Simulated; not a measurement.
System: TiAl, space group P-6m2 (No. 187).

The given structure:
```yaml
crystal:
  lattice:
    - [2.86726, 0.00000, 0.00000]
    - [-1.43363, 2.48312, 0.00000]
    - [0.00000, 0.00000, 4.67808]
  atoms:
    - { symbol: Ti, position: [0.00000, 0.00000, 0.00000] }
    - { symbol: Al, position: [0.33333, 0.66667, 0.50000] }
```

Calculation: all atoms of one element of a crystal moved along a line, all else fixed, by plane-wave density functional theory with PAW datasets, free energies less that of the undisturbed cell, pressure positive in compression; scalar-relativistic. Level: PBEsol, no spin polarisation.

- wave cutoff: 420 eV
- k mesh: 18×18×10
- occupations: Gaussian
- smearing width: 0.15 eV
- k shift: (0, 0, 0) (mesh steps)
- start: as given
- moved element: Ti
- direction: (0, 0, 1) (Cartesian unit vector)

The points at displacement −0.15, −0.05, 0.1 and 0.2 follow from computed ones by symmetry.

Describe the result: the energy change, force along the direction (sum over moved atoms) and pressure against displacement. The displacement takes the values −0.200, −0.150, −0.100, −0.050, 0.000, 0.025, 0.050, 0.075, 0.100, 0.125, 0.150, 0.175, 0.200 Å.

The energy rises on both sides of the starting structure, which is therefore the lowest of these points. The energy change is 0.1355 eV/cell at displacement −0.200 Å and 0.1355 eV/cell at 0.200 Å; the lowest computed point is at displacement 0.000 Å (0.0000 eV/cell). The force along the direction (sum over moved atoms) falls from 1.38 eV/Å at displacement −0.200 Å to −1.38 eV/Å at 0.200 Å, and changes sign near 0.000 Å. The pressure goes from −0.941 GPa at displacement −0.200 Å to −0.941 GPa at 0.200 Å, not monotonically, with a low of −2.841 GPa at 0.000 Å. The harmonic force constant k (E = k x²/2 near the start) is 6.66 eV/Å².

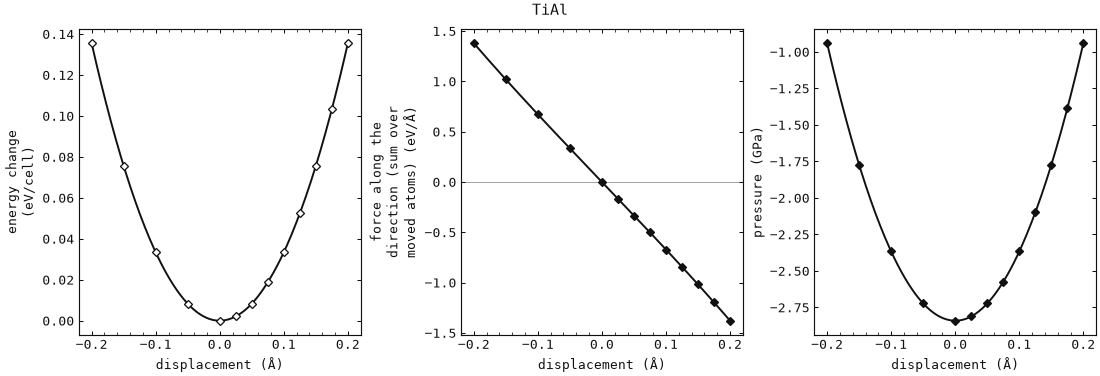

Caveats: reference crystal is not relaxed.

Timing: 9 of the runs behind this (PBEsol single point; inputs of 2 atoms) took 20 to 35 s of wall time each (median 24 s), on one thread of Intel Xeon at 2.5 GHz (Skylake/Cascade Lake). Launch command: `dft run input.yaml --threads 1 --pin off --max-ram 2560MiB --backend cpu --events-out ev --progress --plain --runs-dir out`. The hosts were shared, and the program was a development build.
